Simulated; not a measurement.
Here is a crystal structure:

```
CELL_PARAMETERS angstrom
8.41171 0.00000 0.00000
0.00000 8.41171 0.00000
0.00000 0.00000 8.41171
ATOMIC_POSITIONS crystal
Mg 0.80221 0.50000 0.00000
Mg 0.00000 0.80221 0.50000
Mg 0.50000 0.00000 0.80221
Mg 0.00000 0.19779 0.50000
Mg 0.50000 0.00000 0.19779
Mg 0.19779 0.50000 0.00000
Zn 0.00000 0.00000 0.00000
Zn 0.72974 0.50000 0.50000
Zn 0.50000 0.72974 0.50000
Zn 0.50000 0.50000 0.72974
Zn 0.50000 0.27026 0.50000
Zn 0.50000 0.50000 0.27026
Zn 0.27026 0.50000 0.50000
Zn 0.66090 0.00000 0.50000
Zn 0.50000 0.66090 0.00000
Zn 0.00000 0.50000 0.66090
Zn 0.50000 0.33910 0.00000
Zn 0.00000 0.50000 0.33910
Zn 0.33910 0.00000 0.50000
Zn 0.71835 0.71835 0.71835
Zn 0.28165 0.28165 0.71835
Zn 0.71835 0.28165 0.28165
Zn 0.28165 0.71835 0.28165
Zn 0.28165 0.28165 0.28165
Zn 0.71835 0.71835 0.28165
Zn 0.28165 0.71835 0.71835
Zn 0.71835 0.28165 0.71835
Zn 0.00000 0.73620 0.84238
Zn 0.84238 0.00000 0.73620
Zn 0.73620 0.84238 0.00000
Zn 0.26380 0.15762 0.00000
Zn 0.84238 0.00000 0.26380
Zn 0.26380 0.84238 0.00000
Zn 0.15762 0.00000 0.73620
Zn 0.15762 0.00000 0.26380
Zn 0.73620 0.15762 0.00000
Zn 0.00000 0.26380 0.15762
Zn 0.00000 0.73620 0.15762
Zn 0.00000 0.26380 0.84238
```

Question: Give a crystallographic description of this input.

Answer: Chemical formula Mg$_{2}$Zn$_{11}$. The lattice is primitive cubic and the space group Pm-3 (No. 200). Counting shared atoms by their share gives 6 Mg, 33 Zn, or 39 atoms. Each Mg has twelve Zn at 2.88 to 3.08 Å. Coordination numbers (contacts within bonding distance): Zn 7 to 12 (mean 10.0). The bonds build a three-dimensional framework.

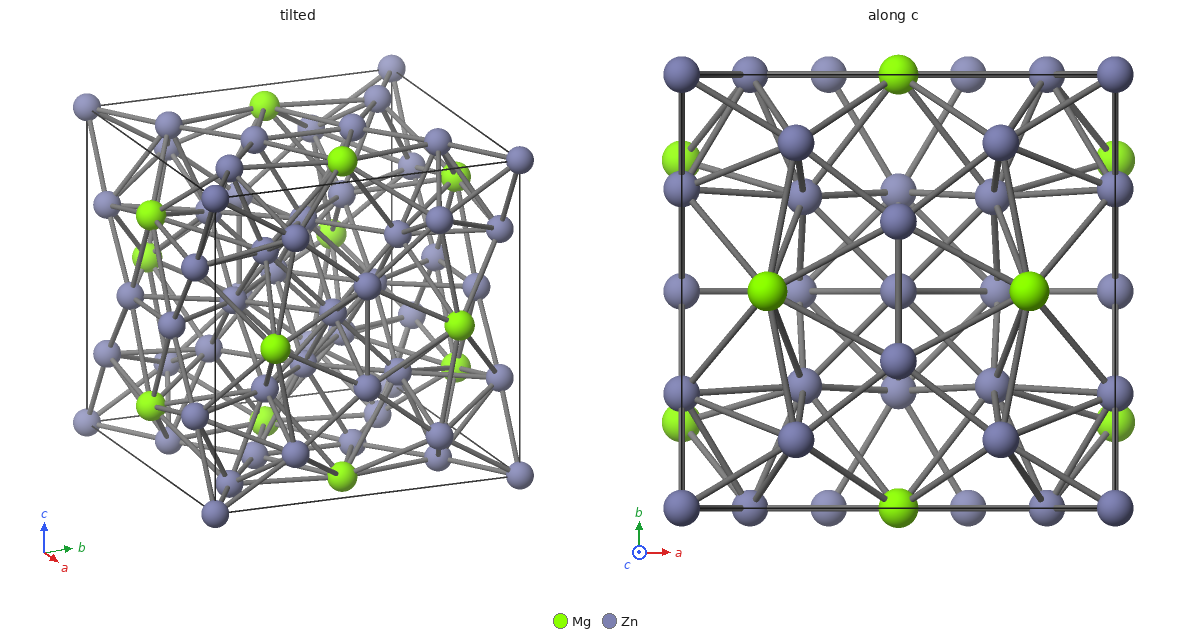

The figure gives a ball-and-stick picture of the atoms, viewed slightly off an axis and along the c axis. The wireframe shows the conventional unit cell.

The structure comes from a structure listed in the Materials Project. Earlier steps of the study may have refined or changed the cell and positions. The program was used for an electronic-structure calculation on it.

Cost: the PBE single point behind this (39 atoms in its input) took 22 s on 4 threads of Arm Neoverse V1, with a peak memory of 3 GiB. The command was `dft run input.yaml --threads 4 --pin off --max-ram 10240MiB --backend cpu --events-out ev --progress --plain --runs-dir out`. The host was shared, so the time is rough. The program was a development build.
